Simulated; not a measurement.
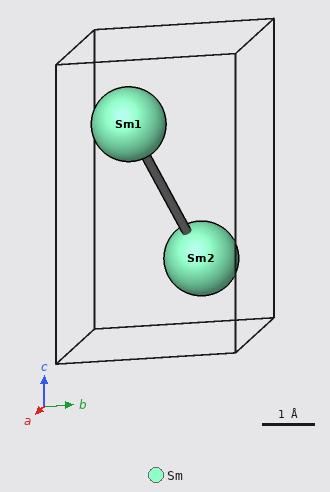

The structure (ball-and-stick view of the cell of the calculation, seen slightly off an axis; atoms are numbered from 1 in the order of the input). An atom can appear more than once, as a periodic image. Near neighbours in the periodic cell (some may lie outside the picture): Sm has 12 Sm at 3.61 to 3.64 Å.

# What a change does: single-point calculation on Sm

System: Sm (P6₃/mmc, 2 atoms in the cell).
Method of run A: Kohn-Sham DFT of a periodic cell, PBEsol, built-in PAW, no spin polarisation.

The structure derives from an entry of the Crystallography Open Database. Text and figures count atoms from 1; the logs count them from 0 in places.

**The input, run A**
```yaml
crystal:
  lattice:
    - [3.644, 0.0, 0.0]
    - [-1.822, 3.1557965714, 0.0]
    - [0.0, 0.0, 5.876]
  atoms:
    - { symbol: Sm, position: [0.6666666667, 0.3333333333, 0.75] }
    - { symbol: Sm, position: [0.3333333333, 0.6666666667, 0.25] }
hamiltonian:
  xc: pbesol
  pseudopotentials: { kind: paw }
kpoints:
  mp_grid: { grid: [8, 8, 5] }
scf:
  occupations: { method: fermi_dirac, width: 0.05 }
output:
  forces: true
  stress: true
  eigenvalues: true
  write_density: true
  write_potential: true
  elf: true
  volumetric_format: npy
```

Launched with:
```bash
dft run input.yaml --threads 2 --pin off --max-ram 5632MiB --backend cpu --events-out ev --progress --plain --runs-dir out
```

Hardware: 2 threads of AMD EPYC (Zen 5), 32 GiB of memory available, shared host.

**Output, shortened to warnings, some set-up lines, iterations and results (run A)**
```
Basis set: ecut = 420 eV, 1315 PW (Γ), exchange–correlation on 50×50×80 points (8 copies of the dense FFT grid, shifted against one another)
Symmetry: 24 space group operations
k-points: 30 of 320
Initial density: superposition of atomic densities (neutral atoms: chi_scale 0, normalization atom), corrected by the library's trained network
[...]
SCF iter   1: F=—  HF=-16280.065512 eV  |F-HF|=—  |Δ(HF+E_count)|=         —  Δρ=1.95e-2  dr2=2.34e-1  ethr=1.77e-3  ⟨swp⟩=5.5  Hψ=3514  notcnv=0
SCF iter   2: F=—  HF=-16280.079268 eV  |F-HF|=—  |Δ(HF+E_count)|=   1.38e-2  Δρ=2.96e-2  dr2=2.31e-1  ethr=7.30e-4  ⟨swp⟩=1.3  Hψ=1149  notcnv=0  defer=3
SCF iter   3: F=—  HF=-16280.064393 eV  |F-HF|=—  |Δ(HF+E_count)|=   1.49e-2  Δρ=1.80e-2  dr2=1.15e-1  ethr=7.21e-4  ⟨swp⟩=1.0  Hψ=891  notcnv=0  defer=3
SCF iter   4: F=—  HF=-16280.055616 eV  |F-HF|=—  |Δ(HF+E_count)|=   8.78e-3  Δρ=2.82e-3  dr2=5.76e-3  ethr=3.58e-4  ⟨swp⟩=1.5  Hψ=910  notcnv=0  defer=4
SCF iter   5: F=—  HF=-16280.055342 eV  |F-HF|=—  |Δ(HF+E_count)|=   2.73e-4  Δρ=6.51e-4  dr2=3.48e-4  ethr=1.80e-5  ⟨swp⟩=1.0  Hψ=891  notcnv=0  defer=4
SCF iter   6: F=—  HF=-16280.055239 eV  |F-HF|=—  |Δ(HF+E_count)|=   1.03e-4  Δρ=1.87e-4  dr2=1.39e-5  ethr=1.09e-6  ⟨swp⟩=2.8  Hψ=1359  notcnv=0  defer=4
SCF iter   7: F=—  HF=-16280.055246 eV  |F-HF|=—  |Δ(HF+E_count)|=   6.47e-6  Δρ=9.54e-5  dr2=3.05e-6  ethr=4.36e-8  ⟨swp⟩=2.2  Hψ=1226  notcnv=0  defer=4
SCF iter   8: F=—  HF=-16280.055245 eV  |F-HF|=—  |Δ(HF+E_count)|=   4.24e-7  Δρ=2.79e-5  dr2=3.24e-7  ethr=9.53e-9  ⟨swp⟩=1.3  Hψ=929  notcnv=0  defer=4
SCF iter   9: F=-16280.055245 eV  HF=-16280.055245 eV  |F-HF|=2.23e-8  |Δ(HF+E_count)|=   3.62e-8  Δρ=6.46e-6  dr2=3.85e-8  ethr=3.13e-10  ⟨swp⟩=9.6  Hψ=5648  notcnv=0
SCF 1 converged in 9 iterations: F = -16280.055245 eV  dr2 = 3.85e-8
SCF converged after 9 iterations
Free energy (F): -16280.055245 eV
Harris-Foulkes:  -16280.055245 eV  (|F-HF|=2.23e-8)
Internal energy: -16279.520426 eV  (E = F + TS)
E sigma→0 (E₀):  -16279.787836 eV
Entropy (-TS):   -0.534819 eV (-267.409 meV/atom)
Fermi energy:    11.461736 eV
--- Per-component energies (eV) ---
  E_band       = -26.361597
  E_kinetic    = 681.125188
  E_local      = -3028.274911  (includes V_loc(G=0)·N_el)
  E_nonlocal   = 778.120890
  E_hartree    = 1167.864763
  E_xc         = -353.671916
  E_vxc        = -388.702932  (∫ρ·V_xc dr)
  E_paw        = -12232.475443  (= ΣΔE_a)
  E_vpaw       = -404.365859  (= ΣTr[D̂ρ^β])
  E_aug_tail   = -0.000001  (compensation charges beyond the density's cutoff)
  E_ewald      = -3293.232514
  E_core_change = 1.023516  (= ΣΔE_core)
  E_smearing   = -0.534819  (= −TS)
  E_closure    = 0.000000  (closes the sum)
  Σ components = -16280.055245   (vs F -16280.055245, Δ=0.00e0)
--- Forces (eV/Å), atoms counted from 1 ---
  atom   1  Sm     0.00000000     0.00000000     0.00000000
  atom   2  Sm    -0.00000000    -0.00000000     0.00000000
  max |Σ_I F_I| component: 6.94e-18 eV/Å
--- Stress (GPa, compression-positive) ---
       -6.742583       0.000000       0.000000
       -0.000000      -6.742583       0.000000
        0.000000       0.000000      -6.839844
  P = ⅓ Tr σ = -6.7750 GPa (-67.750 kbar)
```

The input of run B differs as follows (lines with − go, lines with + come):
```diff
+  convergence: { dr2_threshold: 1.0e-16 }
+  max_iter: 75
-  write_density: true
-  write_potential: true
-  elf: true
-  volumetric_format: npy
```

What does this change do to the results?

Both reach the same energy, so the change doesn't alter the result. The SCF takes 18 iterations against 9.

**Output, shortened to warnings, some set-up lines, iterations and results (run B)**
```
Basis set: ecut = 420 eV, 1315 PW (Γ), exchange–correlation on 50×50×80 points (8 copies of the dense FFT grid, shifted against one another)
Symmetry: 24 space group operations
k-points: 30 of 320
Initial density: superposition of atomic densities (neutral atoms: chi_scale 0, normalization atom), corrected by the library's trained network
[...]
SCF iter   1: F=—  HF=-16280.065512 eV  |F-HF|=—  |Δ(HF+E_count)|=         —  Δρ=1.95e-2  dr2=2.34e-1  ethr=1.77e-3  ⟨swp⟩=5.5  Hψ=3514  notcnv=0
SCF iter   2: F=—  HF=-16280.079268 eV  |F-HF|=—  |Δ(HF+E_count)|=   1.38e-2  Δρ=2.96e-2  dr2=2.31e-1  ethr=7.30e-4  ⟨swp⟩=1.3  Hψ=1149  notcnv=0  defer=3
SCF iter   3: F=—  HF=-16280.064393 eV  |F-HF|=—  |Δ(HF+E_count)|=   1.49e-2  Δρ=1.80e-2  dr2=1.15e-1  ethr=7.21e-4  ⟨swp⟩=1.0  Hψ=891  notcnv=0  defer=3
SCF iter   4: F=—  HF=-16280.055616 eV  |F-HF|=—  |Δ(HF+E_count)|=   8.78e-3  Δρ=2.82e-3  dr2=5.76e-3  ethr=3.58e-4  ⟨swp⟩=1.5  Hψ=910  notcnv=0  defer=4
SCF iter   5: F=—  HF=-16280.055342 eV  |F-HF|=—  |Δ(HF+E_count)|=   2.73e-4  Δρ=6.51e-4  dr2=3.48e-4  ethr=1.80e-5  ⟨swp⟩=1.0  Hψ=891  notcnv=0  defer=4
[... 9 lines ...]
SCF iter  15: F=—  HF=-16280.055245 eV  |F-HF|=—  |Δ(HF+E_count)|=  1.82e-12  Δρ=1.62e-8  dr2=5.93e-14  ethr=2.20e-15 (applied; sched 1.00e-12)  ⟨swp⟩=1.0  Hψ=891  notcnv=0  …
SCF iter  16: F=—  HF=-16280.055245 eV  |F-HF|=—  |Δ(HF+E_count)|=    0.00e0  Δρ=2.41e-9  dr2=1.81e-15  ethr=1.85e-16 (applied; sched 1.00e-12)  ⟨swp⟩=1.1  Hψ=895  notcnv=0  …
SCF iter  17: F=—  HF=-16280.055245 eV  |F-HF|=—  |Δ(HF+E_count)|=  1.82e-12  Δρ=5.66e-10  dr2=6.58e-17  ethr=1.00e-12  ⟨swp⟩=2.8  Hψ=2488  notcnv=0
SCF iter  18: F=-16280.055245 eV  HF=-16280.055245 eV  |F-HF|=3.64e-12  |Δ(HF+E_count)|=  3.64e-12  Δρ=1.68e-10  dr2=8.73e-18  ethr=1.00e-12  ⟨swp⟩=1.7  Hψ=1119  notcnv=0
SCF 1 converged in 18 iterations: F = -16280.055245 eV  dr2 = 8.73e-18
SCF converged after 18 iterations
Free energy (F): -16280.055245 eV
Harris-Foulkes:  -16280.055245 eV  (|F-HF|=3.64e-12)
Internal energy: -16279.520427 eV  (E = F + TS)
E sigma→0 (E₀):  -16279.787836 eV
Entropy (-TS):   -0.534818 eV (-267.409 meV/atom)
Fermi energy:    11.461715 eV
--- Per-component energies (eV) ---
  E_band       = -26.362899
  E_kinetic    = 681.126030
  E_local      = -3028.278552  (includes V_loc(G=0)·N_el)
  E_nonlocal   = 778.121876
  E_hartree    = 1167.867445
  E_xc         = -353.672021
  E_vxc        = -388.703057  (∫ρ·V_xc dr)
  E_paw        = -12232.476207  (= ΣΔE_a)
  E_vpaw       = -404.364087  (= ΣTr[D̂ρ^β])
  E_aug_tail   = -0.000001  (compensation charges beyond the density's cutoff)
  E_ewald      = -3293.232514
  E_core_change = 1.023516  (= ΣΔE_core)
  E_smearing   = -0.534818  (= −TS)
  E_closure    = 0.000000  (closes the sum)
  Σ components = -16280.055245   (vs F -16280.055245, Δ=0.00e0)
--- Forces (eV/Å), atoms counted from 1 ---
  atom   1  Sm     0.00000000     0.00000000     0.00000000
  atom   2  Sm     0.00000000    -0.00000000     0.00000000
  max |Σ_I F_I| component: 1.85e-17 eV/Å
--- Stress (GPa, compression-positive) ---
       -6.742460       0.000000       0.000000
        0.000000      -6.742460       0.000000
        0.000000       0.000000      -6.839684
  P = ⅓ Tr σ = -6.7749 GPa (-67.749 kbar)
```

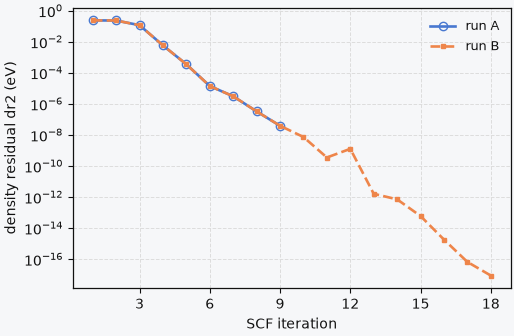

Convergence of the two runs: density residual dr2 against the SCF iteration. Run A takes 9 iterations in all, and run B takes 18.

**The two runs side by side**

| quantity | run A | run B |
| --- | --- | --- |
| outcome | converged | converged |
| free energy per atom (eV) | −8140.0276 | −8140.0276 |
| energy per atom, smearing taken to zero (eV) | −8139.8939 | −8139.8939 |
| gap on the mesh (eV) | 0.00 | 0.00 |
| pressure (GPa) | −6.78 | −6.77 |
| largest force (eV/Å) | 0.000 | 0.000 |
| SCF iterations | 9 | 18 |
| irreducible k-points | 30 | 30 |
| plane waves at Γ | 1315 | 1315 |
| wall time (shared host) | 0.83 s | 0.95 s |

For run A: The f shell of Sm is treated without spin polarisation, U or localised f states, so volume, moduli and energies can differ much from those of the real material. The cell is under a tension of 6.8 GPa at this level, so it is not at its volume of zero pressure. For run B: The input was spoiled on purpose: an extremely tight threshold (`scf.convergence.dr2_threshold`). The threshold was met all the same, at the cost of more iterations.
